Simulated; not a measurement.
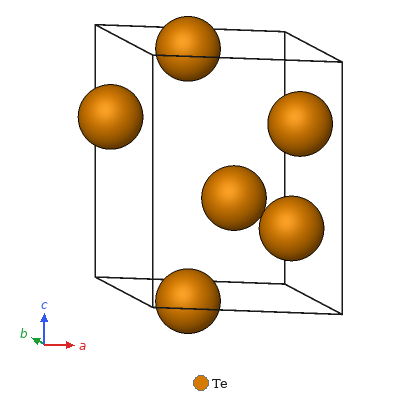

Te, space group P3_121 (No. 152), a = 4.525 Å, b = 4.525 Å, c = 5.955 Å, α = 90.00°, β = 90.00°, γ = 120.00°. Origin: the end point of a relaxation with the program, DFT PBE, scalar-relativistic, plane waves, PAW. Forms under 0.4 % of the area are left out. Forms are taken in the Laue class: a face and its opposite count as one form.

What shape follows from the Bravais–Friedel–Donnay–Harker rule?

The forms computed, by share of the surface:

```tsv
form	faces	d (Å)	share of area (%)
{100}	6	3.919	42.2
{011}	6	3.273	28.6
{101}	6	3.273	28.6
{003}	2	1.985	0.6
```

Widths along a, b and c stand as 1.00 : 1.00 : 1.71.

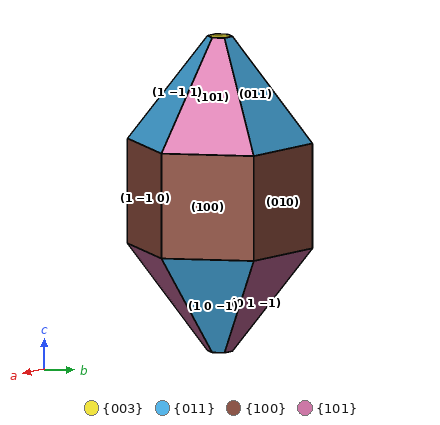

The computed shape, faces indexed. The rule is geometric and ignores bonding and growth conditions.

Cost: the PBE cell relaxation behind this (3 atoms in its input) took 1.7 min of wall time on one thread (processor not recorded). The program was a development build.
